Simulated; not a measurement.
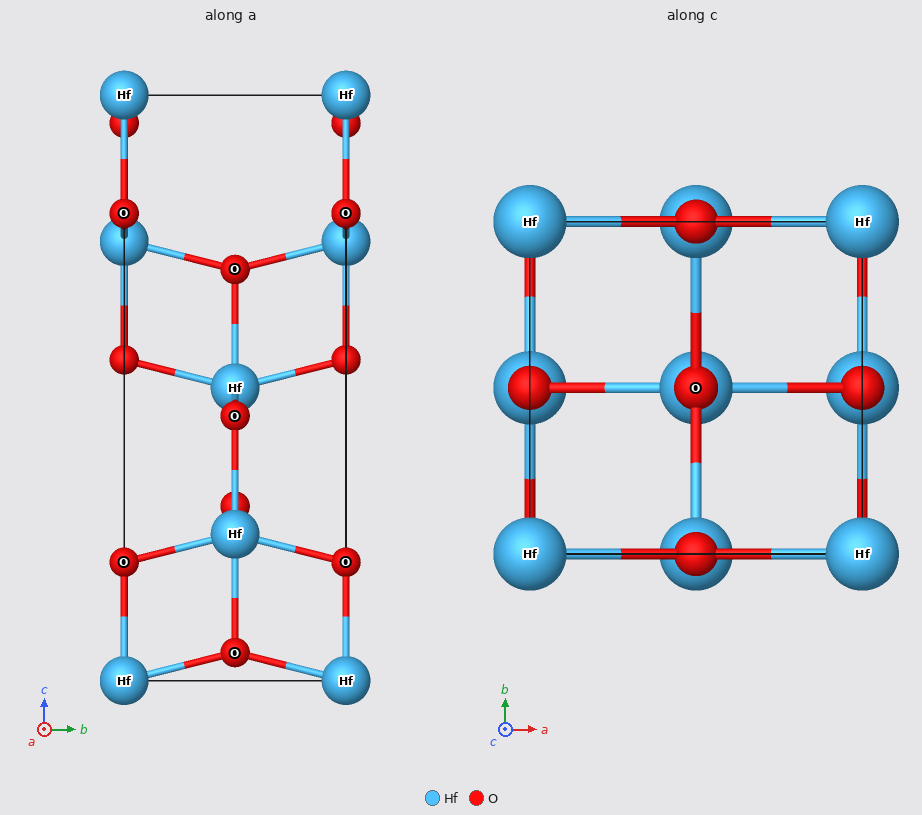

Ball-and-stick representation of a periodic structure, projected along the a axis and along the c axis. One conventional unit cell is outlined, and atoms on its boundary appear in each equivalent place.

HfO2, space group I4_1/amd (No. 141), a = 3.99 Å, b = 3.99 Å, c = 10.54 Å, α = 90.00°, β = 90.00°, γ = 90.00°.

Theory: DFT r2SCAN, scalar-relativistic, plane waves, PAW. Numerical settings: plane waves to 500 eV, k-points about 0.28 Å⁻¹ apart, Gaussian smearing of 0.02 eV, no spin polarisation.

Is the electronic structure metallic or gapped?

Answer. An insulator at this level, with a gap of 5.02 eV.

Under what pressure is the structure?

Answer. The computed pressure is 0.0 GPa, close to zero.

Starting structure: a structure listed in the Materials Project, with elements exchanged, so it need not be a known form of the compound. Earlier steps of the study, as a rule a relaxation of our own, may have changed the cell and positions, so they can lie some per cent off the listed ones. A calculation with the program used it as input.

Time and hardware: the run behind this (6 atoms in its input, 2 SCF iterations) needed 38 s of wall time on one thread of virtual AMD Turin (Zen 5), with a peak memory of 0.68 GiB. The host was shared with other jobs. The program was a development build.
